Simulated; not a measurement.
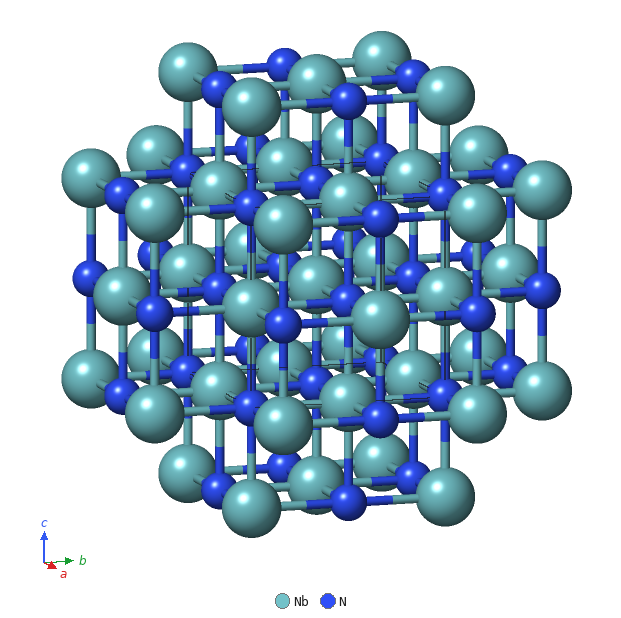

The image is a ball-and-stick drawing of a crystal, viewed slightly off an axis. The box is the conventional unit cell; atoms on or close to its faces, edges and corners are drawn wherever they repeat. The first bonded neighbours in the surrounding cells are also shown.

NbN, rock salt (NaCl type), space group Fm-3m (No. 225), a = 4.422 Å, b = 4.422 Å, c = 4.422 Å, α = 90.00°, β = 90.00°, γ = 90.00°. Its origin is a structure as deposited in the Crystallography Open Database. Earlier steps of the study may have refined or changed the cell and positions. It went into a calculation with the program.

This one geometry was computed with an electronic-structure code (DFT, plane waves, PAW) at four levels of theory: PBE with spin-orbit coupling, PBE, r2SCAN and LDA.

> Which level gives the highest pressure at this volume, and what does that say about its equilibrium volume?

Highest: PBE with spin-orbit coupling (0.0 GPa) and PBE (0.0 GPa), which points to the largest equilibrium volume. Lowest, with the smallest volume: LDA (-14.3 GPa). Levels within 0.5 GPa of each other can't be told apart.

> How does the band gap change with the level of theory?

All levels give a metal.

> Collect the results in a table.

| level | cutoff (eV) | k-mesh of the run's cell | gap (eV) | pressure (GPa) |
| --- | --- | --- | --- | --- |
| PBE with spin-orbit coupling | 420 | 16×16×16 | metal | 0.0 |
| PBE | 420 | 16×16×16 | metal | 0.0 |
| r2SCAN | 500 | 16×16×16 | metal | -2.2 |
| LDA | 420 | 16×16×16 | metal | -14.3 |

Gaps are taken on the k-mesh or band path of each run.

Wall times with 2 atoms in the input: LDA single point, 17 s; PBE single point, 17 s; r2SCAN single point, 24 s; PBE single point with spin-orbit coupling, 27 s. They ran on one thread of Arm Neoverse V1. Launch command: `dft run input.yaml --threads 1 --pin off --max-ram 2560MiB --backend cpu --events-out ev --progress --plain --runs-dir out`. The times give a sense of scale, and aren't a controlled comparison. The hosts were shared, and the program was a development build.
